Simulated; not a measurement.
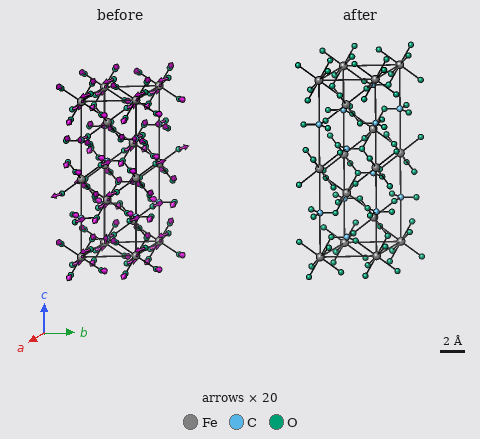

The structure of a crystal of FeCO₃ (set up in R-3c) before (left) and after (right) a relaxation, at one scale. The purple arrows give the displacements (the part carried along by the change of the cell is left out), 20 times their true length.

Style: ball-and-stick. Shown: the conventional cell (3 times the calculation's cell), slightly off an axis. Lengths and directions refer to the drawn axes.

The start goes back to a measured structure.

The calculation used DFT, PAW plane waves, PBE. Set-up: plane-wave cutoff 420 eV; k-point mesh 5 × 5 × 5; occupations fermi dirac; smearing width 0.0115 eV; collinear spin; cell and atoms relaxed; at most 60 steps.

### Summarise the run.

The largest move relative to the cell is that of an O atom, 0.055 Å roughly along [1 1 0]. By element the largest moves are O 0.055 Å, C 0.030 Å, Fe 0.015 Å. The volume changes by +19.9 %, with a = b 4.595 → 4.744 Å (+3.3 %), c 13.613 → 15.486 Å (+13.8 %), α 90.0° → 90.8°, β 90.0° → 89.2°, γ 120.0° → 121.1°. Among the contacts that change: Fe–O 2.002 → 2.185 Å, Fe–O 2.029 → 2.185 Å, Fe–O 2.000 → 2.101 Å, Fe–O 2.025 → 2.101 Å. Bond angles that change, for instance: O–Fe–O 88.1° → 93.1°, O–Fe–O 91.4° → 86.9°, O–Fe–O 89.1° → 93.1°. The space group (tolerance 0.01 Å) goes from P1 (No. 1) to C2/c (No. 15). Over 16 accepted moves (20 points after the start) the energy falls by 126 meV per atom. The largest force component goes from 0.87 to 0.0021 eV/Å. Pressure: 24.03 GPa at the start and −0.01 GPa at the end. The line search rejected the trial step at point 14 of the run, counted from 0. The SCF was repeated 3 times at an unchanged geometry on a basis and grid sized afresh for the cell, which shifted the energy by 20.5 meV per atom at most. The program noted that the start was displaced slightly to test its symmetry. The run took 14 min on 2 threads of Intel(R) Xeon(R) Platinum 8488C (Sapphire Rapids) (shared host), peak memory 0.88 GiB.
